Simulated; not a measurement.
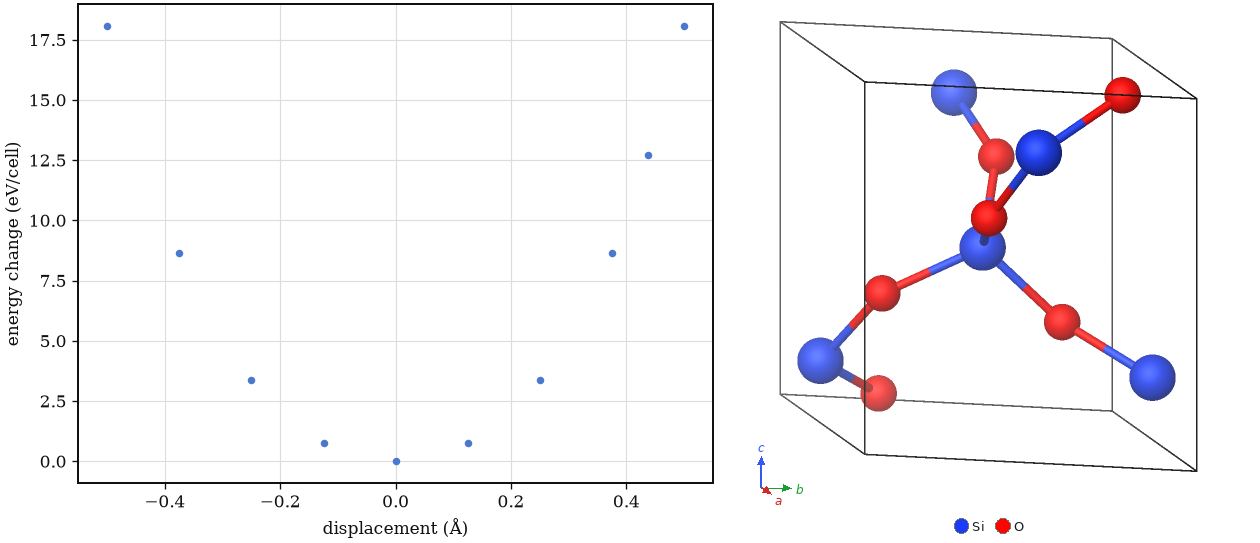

Plotted: energy change against displacement for SiO₂, space group P3_121 (No. 152). The cell is drawn beside the plot.

The given structure:
```xyz
9
Lattice="4.3460 -2.5090 0.0001 4.3460 2.5090 0.0001 0.0001 0.0000 5.5073" Properties=species:S:1:pos:R:3 pbc="T T T"
Si    2.0698   -1.1943    0.9179
Si    4.3461   -0.1188    2.7538
Si    6.6223   -1.1943    4.5896
O     3.6587    0.8267    3.8873
O     5.4597   -1.0721    3.4561
O     3.2324   -1.0721    2.0514
O     1.8011    0.2470    0.2160
O     5.0334    0.8267    1.6203
O     6.8910    0.2470    5.2916
```

Method: all atoms of one element of a crystal moved along a line, all else fixed, by plane-wave density functional theory with PAW datasets, free energies less that of the undisturbed cell; scalar-relativistic. Level: PBE, no spin polarisation.

- wave cutoff: 420 eV
- k mesh: 6×6×4
- occupations: Gaussian
- smearing width: 0.05 eV
- k shift: (0, 0, 0) (mesh steps)
- start: relaxed
- moved element: O
- direction: (−0.4229, 0.7327, 0.5332) (Cartesian unit vector)

Question: Is the given structure stable along this path?

Answer: Yes: the energy rises on both sides of the starting structure, which is therefore a minimum along this path.

Question: What does the calculation give for the harmonic force constant k (E = k x²/2 near the start)?

Answer: 96.6 eV/Å².

Caveats: atoms far too close at some points of the scan.

Cost: 10 of the runs behind this (PBE single point; inputs of 9 atoms) took 7.1 to 18 s of wall time each (median 13 s), on 2 threads of Arm Neoverse V2. Launch command: `dft run input.yaml --threads 2 --pin off --max-ram 5120MiB --backend cpu --events-out ev --progress --plain --runs-dir out`. The hosts were shared with other jobs. The program was a development build.
